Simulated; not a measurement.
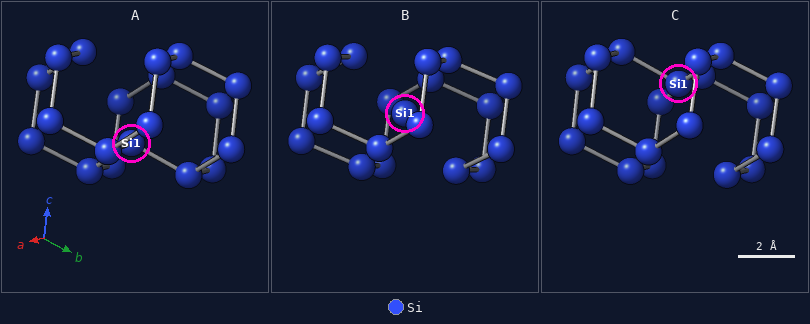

3 geometries from a converged minimum-energy path of a defect cell of composition Si (31 atoms in the cell), shuffled. Style: ball-and-stick. Shown: the atoms within 4.7 Å of the middle of the path, slightly off an axis. The moving atom is ringed, with any periodic copies. Bonds to atoms that aren't drawn are left out.

All numbers below come from DFT PBE, scalar-relativistic, plane waves, PAW. Run with plane-wave cutoff 420 eV; k-point mesh 2 × 2 × 2; Gaussian smearing 0.02 eV; 5 movable images; climbing image.

Which of them lies highest in energy?

B. In order along the path, whose images run from 0 to 6: C (image 0, 0.00 eV), B (image 3, +0.43 eV), A (image 6, 0.00 eV). A Si atom travels furthest, 2.21 Å from end to end, along −c, on a straight line. At the highest image its nearest neighbour (Si) is 2.77 Å away, against 2.37 Å at the start, and the surrounding atoms stand up to 0.16 Å off the mean of their end positions. Breaking: 3 Si–Si (2.37 → 3.74 Å). Forming: 3 Si–Si (3.74 → 2.37 Å).

Cost: the PBE path search behind this (31 atoms in its input) needed 4.5 min (wall time) on 8 threads of Intel Xeon at 2.5 GHz (Skylake/Cascade Lake), with a peak memory of 3.7 GiB. The host was shared with other jobs. The program was a development build.
